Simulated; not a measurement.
```
Sc Si O
1.0
     4.98175    4.98175    0.00000
     4.98175   -4.98175    0.00000
     0.00000    0.00000   -7.33543
Sc Si O
1 7 16
Direct
  0.50000 0.00000 0.50000
  0.50000 0.50000 0.03065
  0.00000 0.50000 0.50000
  0.00000 0.00000 0.96935
  0.23076 0.23564 0.23625
  0.26436 0.73076 0.76375
  0.76924 0.76436 0.23625
  0.73564 0.26924 0.76375
  0.15444 0.40131 0.37015
  0.18033 0.92609 0.85146
  0.72328 0.95192 0.35218
  0.68352 0.42892 0.91506
  0.42609 0.31967 0.14854
  0.45192 0.77672 0.64782
  0.92892 0.81648 0.08494
  0.90131 0.34556 0.62985
  0.07108 0.18352 0.08494
  0.09869 0.65444 0.62985
  0.57391 0.68033 0.14854
  0.54808 0.22328 0.64782
  0.27672 0.04808 0.35218
  0.31648 0.57108 0.91506
  0.84556 0.59869 0.37015
  0.81967 0.07391 0.85146
```

Spin-polarised.

Theory: DFT PBEsol, scalar-relativistic, plane waves, PAW.

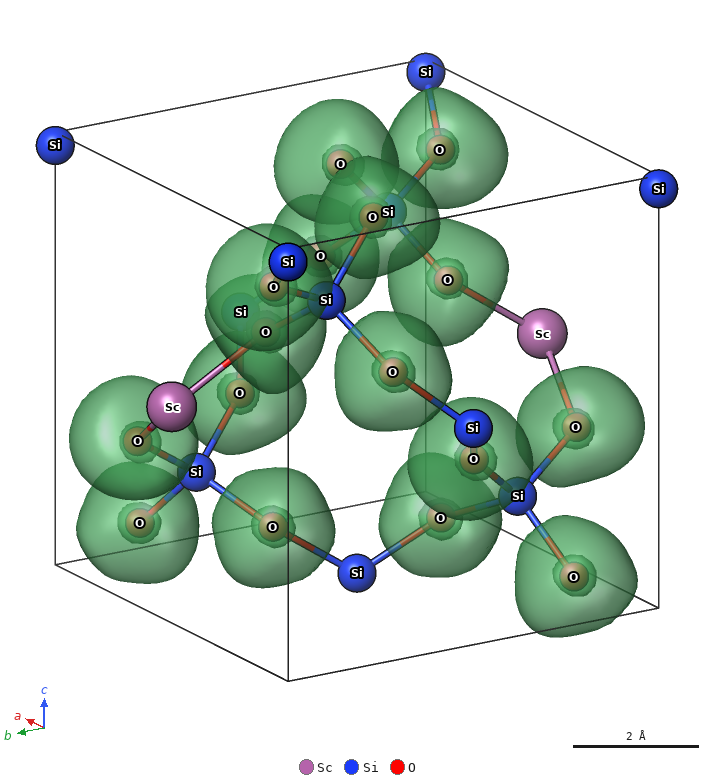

ScSi₇O₁₆ (cell with a defect). Isosurface of the ELF at 0.65 (green), seen at an oblique angle. Core shells and regions of very low density are left out. Sticks mark near contacts.

**What do the ELF domains correspond to?**

The surface consists of 16 regions on O in which the atom's valence shell and bonds are merged, counted in one cell of 24 atoms. Regions shared between cells count once. Profiles from the grid: Si–O (1.60 Å): the ELF peaks at about 0.85 between the atoms, as expected for a short, strongly polar bond. Sc–O (1.94 Å): the ELF peaks at about 0.85 in the valence shell of O, 0.6 Å from its nucleus, and drops to about 0.20 between the two atoms; no shared electron pair shows on this line.

Run time: the PBEsol relaxation behind this (24 atoms in its input) took 14 s of wall time on 8 threads of Arm Neoverse V2, with a peak memory of 0.71 GiB. Command: `dft run input.yaml --threads 8 --pin off --max-ram 16384MiB --backend cpu --events-out ev --progress --plain --runs-dir out`. The host was shared, so the time is rough. The program was a development build.
